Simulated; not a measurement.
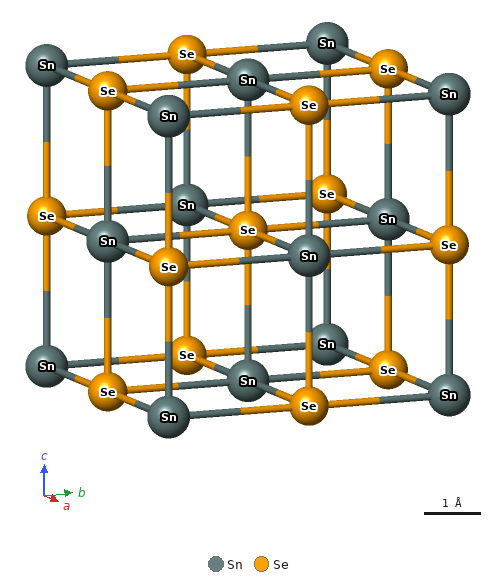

Normal modes of solid SnSe relaxed at 25 GPa, space group Fm-3m (No. 225), at the zone centre. A ball-and-stick model of the conventional cell (4 times the calculation's cell), seen slightly off an axis. Lengths and directions refer to the drawn axes.

All numbers below come from an electronic-structure code, DFT PBE+D3(BJ), scalar-relativistic, plane waves, PAW. Settings: plane-wave cutoff 420 eV; k-point mesh 12 × 12 × 12; occupations gaussian; smearing width 0.01 eV; target pressure 25 GPa; no spin polarisation.

Frequencies are those without the non-analytic (LO–TO) term.

> Which optical modes does it have, at what frequencies, and is it stable there?

The calculation's cell holds 2 atoms, so there are 3 optical modes, in 1 level. The optical modes span T₁u. No level is unstable.

```json
{"level": "1", "symmetry": "T₁u", "frequency (cm⁻¹)": "158", "activity": "infrared-active"}
```

The displacement patterns (one member of each degenerate set):

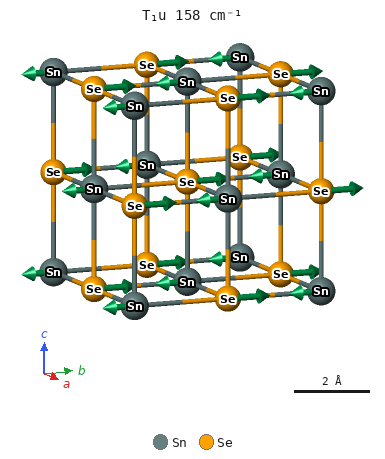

Cost: a run of the PBE+D3(BJ) phonon calculation behind this took 25 s (wall time) on one thread of Intel Xeon Platinum 8488C (Sapphire Rapids), with a peak memory of 0.77 GiB. The host was shared, so the time is rough. The program was a development build.
